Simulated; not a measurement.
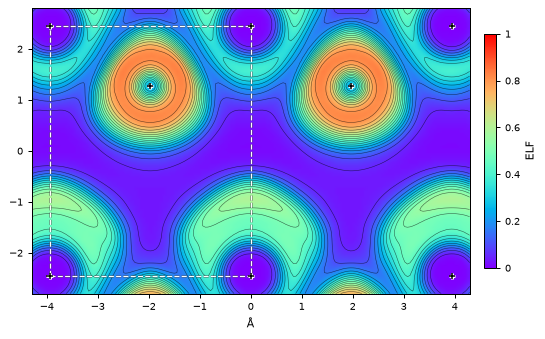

The electron localisation function on a plane through atoms (crosses mark nuclei in the plane).

All numbers below come from an electronic-structure code, DFT LDA, scalar-relativistic, plane waves, PAW.

Candidates:
A. PbO, a = 3.94 Å, b = 3.94 Å, c = 4.90 Å, α = 90.00°, β = 90.00°, γ = 90.00°. Space group P4/nmm.
B. TlBiSe₂, a = 4.24 Å, b = 4.24 Å, c = 22.33 Å, α = 90.00°, β = 90.00°, γ = 120.00°. Space group R-3m; a generated structure, not necessarily the stable one.
C. Cu, a = 3.52 Å, b = 3.52 Å, c = 3.52 Å, α = 90.00°, β = 90.00°, γ = 90.00°. Space group Fm-3m; a generated structure, not necessarily the stable one; computed without spin polarisation.

**Which system is this?**

Candidate A: PbO on the (010) plane of the conventional cell, which holds Pb and O. Pb–O (2.30 Å): the ELF peaks at about 0.85 in the valence shell of O, 0.6 Å from its nucleus, and drops to about 0.20 between the two atoms.

Wall time of the runs: LDA relaxation (4 atoms), 11 s on 8 threads; LDA cell relaxation (2 runs), 3.4 to 32 s each on 1 to 8 threads. They ran on various AMD EPYC and Intel Xeon processors. This isn't a like-for-like benchmark. The hosts were shared, so the times are rough. The program was a development build.
